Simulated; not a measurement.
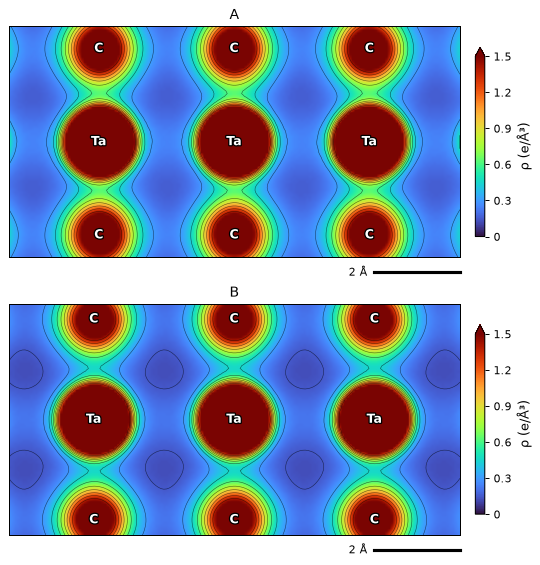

TaC. The valence electron density of two cells that differ in size and shape, on the (101̄) plane of each (indices in the axes of the calculation cell), at one length scale and on one colour scale: B has 12.5 Å³ an atom and A 10.8.

Theory: DFT PBEsol, scalar-relativistic, plane waves, PAW.

The density is the valence pseudo-density of a PAW calculation; it isn't the true density close to the nuclei.

The larger cell:

```
Ta C
1.0
     0.00000    2.33835    2.28267
     2.33835    0.00000    2.28267
     2.33835    2.33835    0.00000
Ta C
1 1
Direct
  0.00000 0.00000 0.00000
  0.50000 0.50000 0.50000
```

The smaller cell: a = 3.150 Å, b = 3.150 Å, c = 3.071 Å, α = 60.83°, β = 60.83°, γ = 58.33°.

What changes from the larger cell to the smaller?

From the larger cell to the smaller, one Ta–C contact goes from 2.34 to 2.17 Å, and the density at its midpoint from 0.46 to 0.64 e/Å³; the pressure goes from −34 to 8 GPa.

Time and hardware: of two timed runs behind this (PBEsol single point; inputs of 2 atoms), the shorter took 23 s of wall time and the longer 26 s, on one thread of AMD EPYC (Zen 3). The hosts were shared, so the times are rough. The program was a development build.
